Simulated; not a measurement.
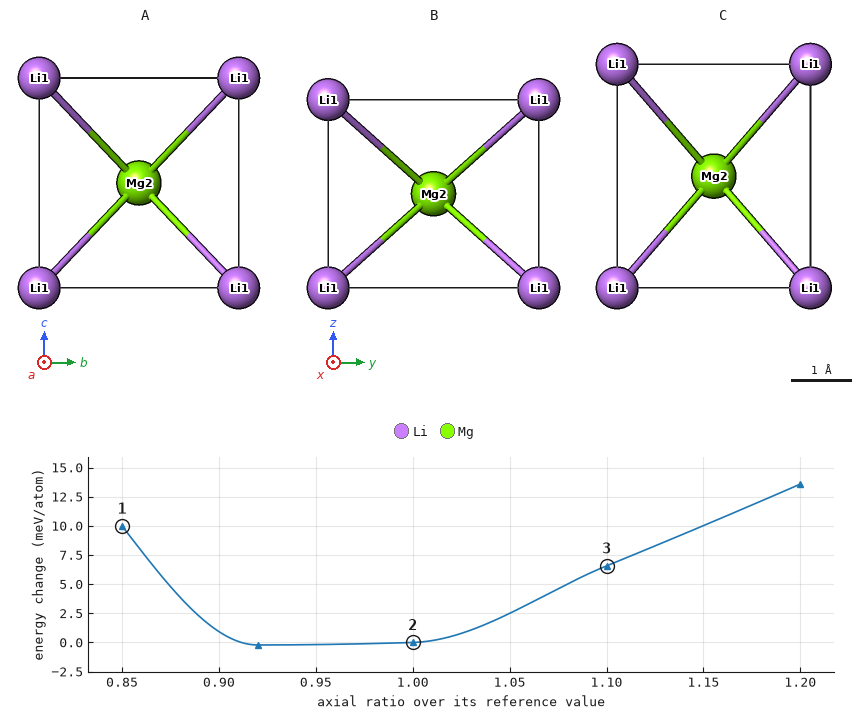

Crystalline LiMg (P4/mmm): the ratio of the cell's length along z to its lengths across, counted as 1 for the reference, is changed at fixed volume (a c/a path), with the atoms kept at their fractional coordinates. x, y and z are the Cartesian axes of the input. The frames are shuffled; the numbered points of the plot belong to them. The picture is a ball-and-stick view of the cell of the calculation, seen along the a axis.

Level of theory: DFT PBEsol, scalar-relativistic, plane waves, PAW. Settings: plane-wave cutoff 420 eV; k-point mesh 16 × 16 × 16; occupations gaussian; smearing width 0.15 eV; no spin polarisation. Energies (free energies at the smearing named) are counted from the cell as listed in its source, which wasn't relaxed.

Q: Match the frames to the points.

A: Point 1 is frame B (the relative ratio 0.85, 10.0 meV/atom); 2 is frame A (the relative ratio 1.00, 0.0 meV/atom); 3 is frame C (the relative ratio 1.10, 6.6 meV/atom). The lowest computed point lies at the relative ratio 0.92 (−0.2 meV/atom). The distortion keeps the space group P4/mmm. At the relative ratio 1.20 the cell of the drawing goes a 3.378 → 3.179 Å, b 3.378 → 3.179 Å, c 3.553 → 4.012 Å.

Time and hardware: 5 of the runs behind this (PBEsol single point; inputs of 2 atoms) needed 14 to 15 s of wall time each (median 15 s), on one thread (processor not recorded). The program was a development build.
